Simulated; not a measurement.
Take the following structure.

```
Sn O
1.0
     4.75957    0.00000    0.00000
     0.00000    4.75957    0.00000
     0.00000    0.00000    3.20056
Sn O
2 4
Direct
  0.00000 0.00000 0.00000
  0.50000 0.50000 0.50000
  0.80590 0.80590 0.50000
  0.30590 0.69410 0.00000
  0.69410 0.30590 0.00000
  0.19410 0.19410 0.50000
```

Q: Interpret the file: composition, symmetry and coordination.

A: It has the composition SnO2. The structure has P4_2/mnm (No. 136) symmetry and a primitive tetragonal lattice. Its structure type: rutile. One cell contains 2 Sn, 4 O, 6 atoms in all. Around each Sn lie six O in a distorted octahedral arrangement at 2.06 to 2.07 Å. O bonds to three Sn at 2.06 to 2.07 Å. The bonds build a three-dimensional framework.

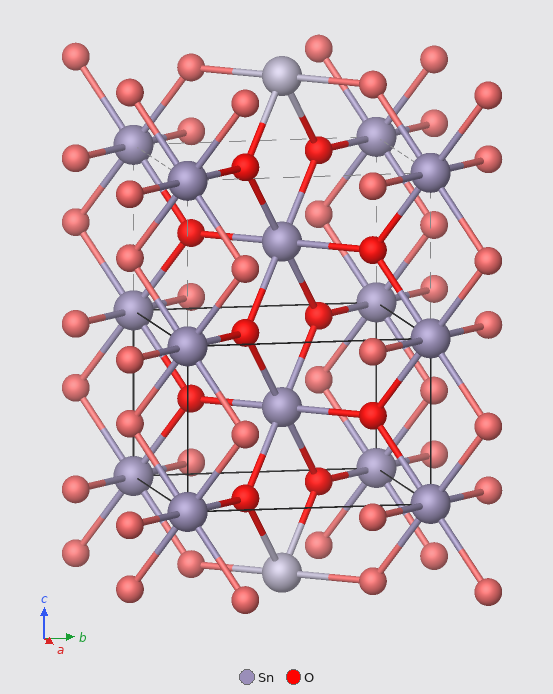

Structure drawing (ball-and-stick), viewed slightly off an axis. The solid frame is a single conventional unit cell within a 1×1×2 block. Bonded neighbours in the next cells are drawn too, in fainter colours. Colours: tin purple, oxygen red.

The model was built from a structure listed in the Materials Project. The picture shows the end point of a geometry optimisation with the program, DFT r2SCAN, scalar-relativistic, plane waves, PAW.

Time and hardware: a run of the r2SCAN cell relaxation behind this (12 atoms in its input) took 2.2 min of wall time on 2 threads of Arm Neoverse V2, with a peak memory of 1 GiB. Command: `dft run input.yaml --threads 2 --pin off --max-ram 5120MiB --backend cpu --events-out ev --progress --plain --runs-dir out`. The host was shared with other jobs. The program was a development build.
